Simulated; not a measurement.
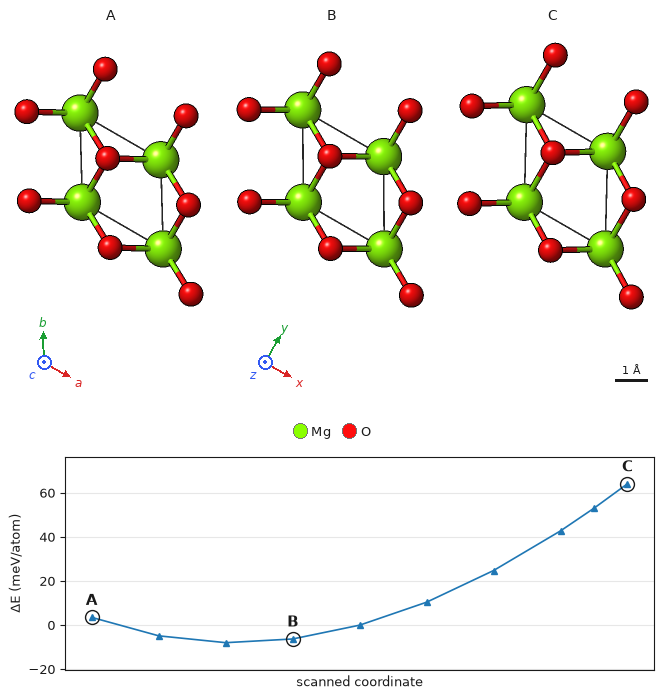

Frames of a one-coordinate scan of crystalline MgO (P-6m2). x, y and z are the Cartesian axes of the input. A ball-and-stick model of the cell of the calculation, seen along the c axis.

Theory: DFT LDA, scalar-relativistic, plane waves, PAW. (plane-wave cutoff 420 eV; k-point mesh 9 × 9 × 8; occupations gaussian; smearing width 0.05 eV; no spin polarisation). Energies (free energies at the smearing named) are counted from the cell as listed in its source, which wasn't relaxed.

Which coordinate changes from frame to frame?

The cell is strained along y alone, with the atoms kept at their fractional coordinates. In the frames the strain is −0.06 (A), −0.015 (B), 0.06 (C). Of the computed points the lowest is at the strain −0.03, −7.9 meV/atom. The unrelaxed reference is under a pressure of −9.4 GPa, which tilts the curve. The distortion takes the space group from P-6m2 to Amm2. At the strain −0.06 the cell of the drawing goes b 2.938 → 2.807 Å, γ 120.0° → 121.6°.

Cost: 10 of the runs behind this (LDA single point; inputs of 2 atoms) took 1.4 to 4.5 s of wall time each (median 3.1 s), on one thread (processor not recorded). The program was a development build.
